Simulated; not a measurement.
## Geometry relaxation of Al$_{8}$Ni$_{8}$H (part 1 of 3)

Al$_{8}$Ni$_{8}$H (slab, 17 atoms in the cell), computed with DFT PBE+D3(BJ), scalar-relativistic, plane waves, PAW, no spin polarisation.

The structure derives from an entry of the Crystallography Open Database. The input holds or restrains some coordinates. Figures and captions count atoms from 1; the log counts them from 0 in places.

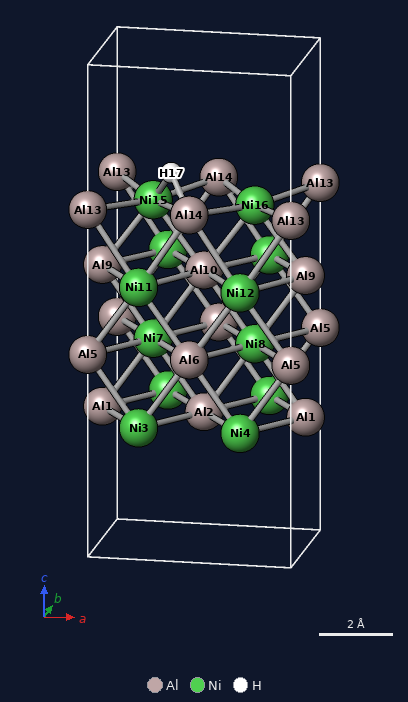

Fig. 1: The structure as given in the input (ball-and-stick view of the cell of the calculation, with the vacuum cut short, seen slightly off an axis; atoms are numbered from 1 in the order of the input). An atom can appear more than once, as a periodic image.

Results in brief

| quantity | value |
| --- | --- |
| outcome | converged under the restraints of the input |
| electrons treated | 169 |
| free energy | −51045.1714 eV |
| work function, top face | 4.57 eV |
| work function, bottom face | 4.92 eV |
| Fermi energy | 1.519 eV |
| gap on the k-point mesh | none (metallic) |
| final volume | 578.76 Å³ |
| work function (upper face) | 4.57 eV |
| largest force (length of the vector) at the end, held atoms and coordinates included | 0.604 eV/Å |
| hardware | 2 threads of Arm Neoverse V1, 24 GiB of memory available, shared host |
| wall time | 15 min (CPU time 29 min) |
| peak memory | 1.5 GiB |

Remarks

The run has no spin polarisation, so a magnetic state may lie lower.

Input
```yaml
crystal:
  lattice:
    - [5.7148460082, 0.0, 0.0]
    - [0.0, 4.0410063658, 0.0]
    - [0.0, 0.0, 25.0615095488]
  atoms:
    - { symbol: Al, position: [0.0, 0.5, 0.3391655233] }
    - { symbol: Al, position: [0.5, 0.5, 0.3391655233] }
    - { symbol: Ni, position: [0.25, 0.0, 0.3391655233] }
    - { symbol: Ni, position: [0.75, 0.0, 0.3391655233] }
    - { symbol: Al, position: [0.0, 0.0, 0.4197872902] }
    - { symbol: Al, position: [0.5, 0.0, 0.4197872902] }
    - { symbol: Ni, position: [0.25, 0.5, 0.4197872902] }
    - { symbol: Ni, position: [0.75, 0.5, 0.4197872902] }
    - { symbol: Al, position: [0.0, 0.5, 0.5007267544] }
    - { symbol: Al, position: [0.5, 0.5, 0.5007267544] }
    - { symbol: Ni, position: [0.25, 0.0, 0.4993807271] }
    - { symbol: Ni, position: [0.75, 0.0, 0.4993807271] }
    - { symbol: Al, position: [0.0, 0.0, 0.5849992913] }
    - { symbol: Al, position: [0.5, 0.0, 0.5849992913] }
    - { symbol: Ni, position: [0.25, 0.5, 0.5777655621] }
    - { symbol: Ni, position: [0.75, 0.5, 0.5777655621] }
    - { symbol: H, position: [0.375, 0.25, 0.6209109349] }
basis:
  ecutwfc: 420
kpoints:
  mp_grid: { grid: [5, 7, 1] }
hamiltonian:
  xc: pbe
  dispersion: d3bj
scf:
  occupations: { method: gaussian, width: 0.1 }
output:
  forces: true
  eigenvalues: true
  write_density: true
  write_potential: true
  elf: true
  volumetric_format: npy
relax:
  adjacent_minimum: "off"
  f_tol: 0.03
  max_steps: 70
  constraints: [{ sites: [0, 1, 2, 3, 4, 5, 6, 7] }]
efield:
  axis: 3
  dipole_correction: true
```

Launch command:
```bash
dft run input.yaml --threads 2 --pin off --max-ram 5120MiB --backend cpu --events-out ev --progress --plain --runs-dir out
```

Output
```
Engine: dft, aarch64-unknown-linux-gnu
Pseudopotentials: kind: paw
Pseudopotential: Al, paw, valence charge 3, recommended cutoff 420 eV (normal), Al.paw
Pseudopotential: Ni, paw, valence charge 18, recommended cutoff 420 eV (normal), Ni.paw
Pseudopotential: H, paw, valence charge 1, recommended cutoff 420 eV (normal), H.paw
Functional definition: PBE
  parameter kappa = 0.804
  parameter beta = 0.06672455060314922
  exchange = pbe_x(kappa = kappa, mu = beta*pi^2/3)
  correlation = pbe_c(beta = beta)
Crystal: 17 atoms, lattice volume = 578.764 Å³
Basis set: ecut = 420 eV, 11373 PW (Γ), exchange–correlation on 80×60×360 points (8 copies of the dense FFT grid, shifted against one another)
Bands: 102, of which v1, the nominal top of the filled ones, is band 85 counted from 1 (84 counted from 0)
Symmetry: 1 space group operations
Space group: P1 (ITA 1), of the structure as read, at distance tolerance 8.3e-5 Å
k-points: 18 of 35 (time reversal used)
Non-local potential: Al, projectors of the file, l = 0: 2, l = 1: 2, l = 2: 1
Non-local potential: Ni, projectors of the file, l = 0: 3, l = 1: 2, l = 2: 3, l = 3: 1
Non-local potential: H, projectors of the file, l = 0: 2, l = 1: 1
PAW form: soft (Blöchl's): semilocal exchange-correlation on the pseudo side does not see the compensation charge
PAW one-centre angular grid: Al, 110 points (default); XC on 64 Gauss nodes
PAW one-centre angular grid: Ni, 590 points (default); XC on 64 Gauss nodes
PAW one-centre angular grid: H, 110 points (default); XC on 64 Gauss nodes
Initial density: superposition of atomic densities (neutral atoms: chi_scale 0, normalization atom), corrected by the library's trained network
Initial wavefunctions: pseudopotential atomic-orbital guess
Functional: x = pbe(κ = 0.804, μ = 0.2195149727645171), c = pbe(β = 0.06672455060314922)
SCF iter   1: F=—  HF=-51044.630403 eV  |F-HF|=—  |Δ(HF+E_count)|=         —  Δρ=5.95e-3  dr2=1.28e0  ethr=1.77e-3  p=0.019 e·Å  D=5.87e-3 V/Å  ΔV_dip=-0.15 eV  dr2_dipole=4.63e-1  V_vac-E_F(+/−)=4.65/4.80 eV  ⟨swp⟩=10.1  Hψ=9255  notcnv=0  defer=30
efield: sawtooth ramp at fractional position 0.9300 (placed from the atoms, in the widest stretch of the axis that holds none; the zero of the levels goes with the place), width 0.1000; the density the first Hamiltonian is built on has a dipole p = 0.019 e·Å; the dipole correction subtracts the counter field D = 5.87e-3 V/Å, which shifts the + side's vacuum level by -0.15 eV against the − side's; the planar-averaged density in the ramp window peaks in size at 2.5e-5 e/Å³
preconditioner: auto → LDOS  [metal: Δε(μ)=0.010 eV  Ē_g=5.979 eV  σ=0.100 eV  W_gap=0.06  n_scr=114 (ndim 8)  ℏωp=15.8 eV  f_vac=0.603  D(μ)=8.32/eV (n_scr^D=36)  β→1.0]
SCF iter   2: F=—  HF=-51044.607307 eV  |F-HF|=—  |Δ(HF+E_count)|=   2.31e-2  Δρ=1.97e-3  dr2=4.24e-2  ethr=7.55e-4  p=0.053 e·Å  D=1.66e-2 V/Å  ΔV_dip=-0.41 eV  dr2_dipole=1.27e-2  V_vac-E_F(+/−)=4.53/4.95 eV  ⟨swp⟩=2.0  Hψ=2207  notcnv=0  defer=177
SCF iter   3: F=—  HF=-51044.613572 eV  |F-HF|=—  |Δ(HF+E_count)|=   6.27e-3  Δρ=1.36e-3  dr2=8.23e-3  ethr=2.51e-5  p=0.044 e·Å  D=1.38e-2 V/Å  ΔV_dip=-0.34 eV  dr2_dipole=6.15e-4  V_vac-E_F(+/−)=4.55/4.90 eV  ⟨swp⟩=2.0  Hψ=2634  notcnv=0  defer=177
SCF iter   4: F=—  HF=-51044.613888 eV  |F-HF|=—  |Δ(HF+E_count)|=   3.15e-4  Δρ=8.32e-4  dr2=3.36e-3  ethr=4.87e-6  p=0.046 e·Å  D=1.45e-2 V/Å  ΔV_dip=-0.36 eV  dr2_dipole=2.80e-4  V_vac-E_F(+/−)=4.55/4.92 eV  ⟨swp⟩=2.4  Hψ=2886  notcnv=0  defer=177
SCF iter   5: F=—  HF=-51044.613777 eV  |F-HF|=—  |Δ(HF+E_count)|=   1.11e-4  Δρ=1.42e-4  dr2=1.16e-4  ethr=1.99e-6  p=0.046 e·Å  D=1.45e-2 V/Å  ΔV_dip=-0.36 eV  dr2_dipole=5.28e-7  V_vac-E_F(+/−)=4.55/4.92 eV  ⟨swp⟩=2.1  Hψ=2268  notcnv=0  defer=177
SCF iter   6: F=—  HF=-51044.613874 eV  |F-HF|=—  |Δ(HF+E_count)|=   9.76e-5  Δρ=7.17e-5  dr2=2.35e-5  ethr=6.88e-8  p=0.046 e·Å  D=1.45e-2 V/Å  ΔV_dip=-0.36 eV  dr2_dipole=2.05e-7  V_vac-E_F(+/−)=4.56/4.92 eV  ⟨swp⟩=2.6  Hψ=2856  notcnv=0  defer=176
SCF iter   7: F=-51044.613908 eV  HF=-51044.613896 eV  |F-HF|=1.17e-5  |Δ(HF+E_count)|=   2.20e-5  Δρ=2.40e-5  dr2=2.45e-6  ethr=1.33e-8  p=0.047 e·Å  D=1.45e-2 V/Å  ΔV_dip=-0.36 eV  dr2_dipole=2.04e-8  V_vac-E_F(+/−)=4.56/4.92 eV  ⟨swp⟩=27.1  Hψ=21704  notcnv=0
SCF 1 converged in 7 iterations: F = -51044.613908 eV  dr2 = 2.45e-6
  greatest PAW one-centre occupation: 1.001 electrons in one spin orbital (limit 2), on the Ni atom at site 15 (counted from 0), in its partial waves of l = 1
relax step   1: F+E_penalty+E_count = -51044.61390803 eV  Δ(F+E_penalty+E_count) = +0.000e0 eV  max|allowed force component| = 1.732e0 eV/Å  Δτ_max = 0.0000 Å  (7 SCF iters, dr2 threshold 2.25e-5 eV, accepted)
Initial density: handed on by an earlier stage of this run
Initial wavefunctions: those handed on with the density
iter 1 solved again at ethr=2.41e-5 eV; its pass at ethr=3.10e-3 eV (dr2=4.07e-2 eV) is discarded
SCF iter   1: F=—  HF=-51044.850647 eV  |F-HF|=—  |Δ(HF+E_count)|=         —  Δρ=2.88e-3  dr2=3.81e-2  ethr=2.41e-5  p=0.047 e·Å  D=1.45e-2 V/Å  ΔV_dip=-0.36 eV  dr2_dipole=1.06e-3  V_vac-E_F(+/−)=4.55/4.92 eV  ⟨swp⟩=2.0  Hψ=6242  notcnv=0  defer=189
efield: sawtooth ramp at fractional position 0.9300 (handed on by an earlier solve), width 0.1000; the density the first Hamiltonian is built on has a dipole p = 0.047 e·Å; the dipole correction subtracts the counter field D = 1.45e-2 V/Å, which shifts the + side's vacuum level by -0.36 eV against the − side's; the planar-averaged density in the ramp window peaks in size at 5.9e-6 e/Å³
preconditioner: auto → LDOS  [metal: Δε(μ)=0.010 eV  Ē_g=6.012 eV  σ=0.100 eV  W_gap=0.06  n_scr=114 (ndim 8)  ℏωp=15.8 eV  f_vac=0.602  D(μ)=9.00/eV (n_scr^D=44)  β→1.0]
SCF iter   2: F=—  HF=-51044.844236 eV  |F-HF|=—  |Δ(HF+E_count)|=   6.41e-3  Δρ=1.09e-3  dr2=7.72e-3  ethr=2.25e-5  p=0.041 e·Å  D=1.27e-2 V/Å  ΔV_dip=-0.32 eV  dr2_dipole=2.28e-4  V_vac-E_F(+/−)=4.60/4.92 eV  ⟨swp⟩=2.4  Hψ=3008  notcnv=0  defer=189
SCF iter   3: F=—  HF=-51044.843303 eV  |F-HF|=—  |Δ(HF+E_count)|=   9.32e-4  Δρ=1.31e-3  dr2=6.70e-3  ethr=4.57e-6  p=0.043 e·Å  D=1.34e-2 V/Å  ΔV_dip=-0.34 eV  dr2_dipole=2.18e-5  V_vac-E_F(+/−)=4.59/4.92 eV  ⟨swp⟩=2.1  Hψ=3084  notcnv=0  defer=189
SCF iter   4: F=—  HF=-51044.842464 eV  |F-HF|=—  |Δ(HF+E_count)|=   8.39e-4  Δρ=1.75e-4  dr2=2.33e-4  ethr=3.96e-6  p=0.042 e·Å  D=1.33e-2 V/Å  ΔV_dip=-0.33 eV  dr2_dipole=6.08e-7  V_vac-E_F(+/−)=4.59/4.92 eV  ⟨swp⟩=2.0  Hψ=2446  notcnv=0  defer=189
SCF iter   5: F=—  HF=-51044.842416 eV  |F-HF|=—  |Δ(HF+E_count)|=   4.78e-5  Δρ=1.11e-4  dr2=5.39e-5  ethr=5.92e-8  p=0.042 e·Å  D=1.32e-2 V/Å  ΔV_dip=-0.33 eV  dr2_dipole=1.84e-6  V_vac-E_F(+/−)=4.59/4.92 eV  ⟨swp⟩=24.3  Hψ=23432  notcnv=0
SCF iter   6: F=-51044.842432 eV  HF=-51044.842426 eV  |F-HF|=6.77e-6  |Δ(HF+E_count)|=   9.46e-6  Δρ=3.59e-5  dr2=5.45e-6  ethr=3.19e-8  p=0.042 e·Å  D=1.32e-2 V/Å  ΔV_dip=-0.33 eV  dr2_dipole=1.49e-7  V_vac-E_F(+/−)=4.59/4.92 eV  ⟨swp⟩=17.0  Hψ=19480  notcnv=0
SCF 2 converged in 6 iterations: F = -51044.842432 eV  dr2 = 5.45e-6
[... from here on the iterations of each SCF are left out, up to the last one ...]
relax step   2: F+E_penalty+E_count = -51044.84243244 eV  Δ(F+E_penalty+E_count) = -2.285e-1 eV  max|allowed force component| = 8.904e-1 eV/Å  Δτ_max = 0.1117 Å  (6 SCF iters, dr2 threshold 1.00e-4 eV, accepted)
efield: sawtooth ramp at fractional position 0.9300 (handed on by an earlier solve), width 0.1000; the density the first Hamiltonian is built on has a dipole p = 0.042 e·Å; the dipole correction subtracts the counter field D = 1.32e-2 V/Å, which shifts the + side's vacuum level by -0.33 eV against the − side's; the planar-averaged density in the ramp window peaks in size at 5.4e-6 e/Å³
preconditioner: auto → LDOS  [metal: Δε(μ)=0.009 eV  Ē_g=6.022 eV  σ=0.100 eV  W_gap=0.05  n_scr=114 (ndim 8)  ℏωp=15.8 eV  f_vac=0.602  D(μ)=8.85/eV (n_scr^D=40)  β→1.0]
SCF 3 converged in 5 iterations: F = -51044.943543 eV  dr2 = 2.90e-5
  Residual-converged pass: ⟨swp⟩=1.0  Hψ=1908  notcnv=0  max |occ|·‖R‖ = 7.0e-9 eV (tolerance 1.0e-8 eV)  dr2=2.90e-5  dr2_onsite=4.11e-6  max |Δocc| = 5.6e-12
relax step   3: F+E_penalty+E_count = -51044.94354259 eV  Δ(F+E_penalty+E_count) = -1.011e-1 eV  max|allowed force component| = 4.581e-1 eV/Å  Δτ_max = 0.2000 Å  (5 SCF iters, dr2 threshold 4.95e-5 eV, accepted)
efield: sawtooth ramp at fractional position 0.9300 (handed on by an earlier solve), width 0.1000; the density the first Hamiltonian is built on has a dipole p = 0.036 e·Å; the dipole correction subtracts the counter field D = 1.12e-2 V/Å, which shifts the + side's vacuum level by -0.28 eV against the − side's; the planar-averaged density in the ramp window peaks in size at 5.4e-6 e/Å³
preconditioner: auto → LDOS  [metal: Δε(μ)=0.015 eV  Ē_g=6.026 eV  σ=0.100 eV  W_gap=0.08  n_scr=114 (ndim 8)  ℏωp=15.8 eV  f_vac=0.602  D(μ)=8.82/eV (n_scr^D=40)  β→1.0]
SCF 4 converged in 5 iterations: F = -51045.002219 eV  dr2 = 2.02e-5
relax step   4: F+E_penalty+E_count = -51045.00221908 eV  Δ(F+E_penalty+E_count) = -5.868e-2 eV  max|allowed force component| = 1.704e-1 eV/Å  Δτ_max = 0.1941 Å  (5 SCF iters, dr2 threshold 5.55e-5 eV, accepted)
efield: sawtooth ramp at fractional position 0.9300 (handed on by an earlier solve), width 0.1000; the density the first Hamiltonian is built on has a dipole p = 0.039 e·Å; the dipole correction subtracts the counter field D = 1.21e-2 V/Å, which shifts the + side's vacuum level by -0.30 eV against the − side's; the planar-averaged density in the ramp window peaks in size at 5.5e-6 e/Å³
preconditioner: auto → LDOS  [metal: Δε(μ)=0.013 eV  Ē_g=6.021 eV  σ=0.100 eV  W_gap=0.07  n_scr=114 (ndim 8)  ℏωp=15.8 eV  f_vac=0.602  D(μ)=8.71/eV (n_scr^D=40)  β→1.0]
SCF 5 converged in 7 iterations: F = -51045.048766 eV  dr2 = 4.08e-7
  Residual-converged pass: ⟨swp⟩=1.0  Hψ=1908  notcnv=0  max |occ|·‖R‖ = 7.0e-9 eV (tolerance 1.0e-8 eV)  dr2=4.08e-7  dr2_onsite=7.15e-8  max |Δocc| = 1.9e-12
relax step   5: F+E_penalty+E_count = -51045.04876617 eV  Δ(F+E_penalty+E_count) = -4.655e-2 eV  max|allowed force component| = 2.147e-1 eV/Å  Δτ_max = 0.1955 Å  (7 SCF iters, dr2 threshold 4.02e-6 eV, accepted)
efield: sawtooth ramp at fractional position 0.9300 (handed on by an earlier solve), width 0.1000; the density the first Hamiltonian is built on has a dipole p = 0.042 e·Å; the dipole correction subtracts the counter field D = 1.31e-2 V/Å, which shifts the + side's vacuum level by -0.33 eV against the − side's; the planar-averaged density in the ramp window peaks in size at 4.3e-6 e/Å³
preconditioner: auto → LDOS  [metal: Δε(μ)=0.020 eV  Ē_g=6.020 eV  σ=0.100 eV  W_gap=0.11  n_scr=114 (ndim 8)  ℏωp=15.8 eV  f_vac=0.602  D(μ)=8.58/eV (n_scr^D=40)  β→1.0]
SCF 6 converged in 7 iterations: F = -51045.117239 eV  dr2 = 9.43e-7
relax step   6: F+E_penalty+E_count = -51045.11723869 eV  Δ(F+E_penalty+E_count) = -6.847e-2 eV  max|allowed force component| = 2.781e-1 eV/Å  Δτ_max = 0.1951 Å  (7 SCF iters, dr2 threshold 6.38e-6 eV, accepted)
efield: sawtooth ramp at fractional position 0.9300 (handed on by an earlier solve), width 0.1000; the density the first Hamiltonian is built on has a dipole p = 0.044 e·Å; the dipole correction subtracts the counter field D = 1.36e-2 V/Å, which shifts the + side's vacuum level by -0.34 eV against the − side's; the planar-averaged density in the ramp window peaks in size at 3.5e-6 e/Å³
preconditioner: auto → LDOS  [metal: Δε(μ)=0.020 eV  Ē_g=6.034 eV  σ=0.100 eV  W_gap=0.11  n_scr=114 (ndim 8)  ℏωp=15.8 eV  f_vac=0.603  D(μ)=8.46/eV (n_scr^D=36)  β→1.0]
SCF 7 converged in 6 iterations: F = -51045.165063 eV  dr2 = 1.42e-5
relax step   7: F+E_penalty+E_count = -51045.16506265 eV  Δ(F+E_penalty+E_count) = -4.782e-2 eV  max|allowed force component| = 1.214e-1 eV/Å  Δτ_max = 0.1936 Å  (6 SCF iters, dr2 threshold 7.74e-5 eV, accepted)
efield: sawtooth ramp at fractional position 0.9300 (handed on by an earlier solve), width 0.1000; the density the first Hamiltonian is built on has a dipole p = 0.044 e·Å; the dipole correction subtracts the counter field D = 1.38e-2 V/Å, which shifts the + side's vacuum level by -0.34 eV against the − side's; the planar-averaged density in the ramp window peaks in size at 3.9e-6 e/Å³
preconditioner: auto → LDOS  [metal: Δε(μ)=0.040 eV  Ē_g=6.039 eV  σ=0.100 eV  W_gap=0.22  n_scr=114 (ndim 8)  ℏωp=15.8 eV  f_vac=0.603  D(μ)=8.46/eV (n_scr^D=36)  β→1.0]
SCF 8 converged in 6 iterations: F = -51045.171362 eV  dr2 = 1.35e-6
  greatest PAW one-centre occupation: 1.001 electrons in one spin orbital (limit 2), on the Ni atom at site 2 (counted from 0), in its partial waves of l = 1
relax step   8: F+E_penalty+E_count = -51045.17136192 eV  Δ(F+E_penalty+E_count) = -6.299e-3 eV  max|allowed force component| = 1.540e-2 eV/Å  Δτ_max = 0.0473 Å  (6 SCF iters, dr2 threshold 2.81e-6 eV, accepted)
iter 1 solved again at ethr=7.74e-10 eV; its pass at ethr=3.10e-3 eV (dr2=1.31e-6 eV) is discarded
```
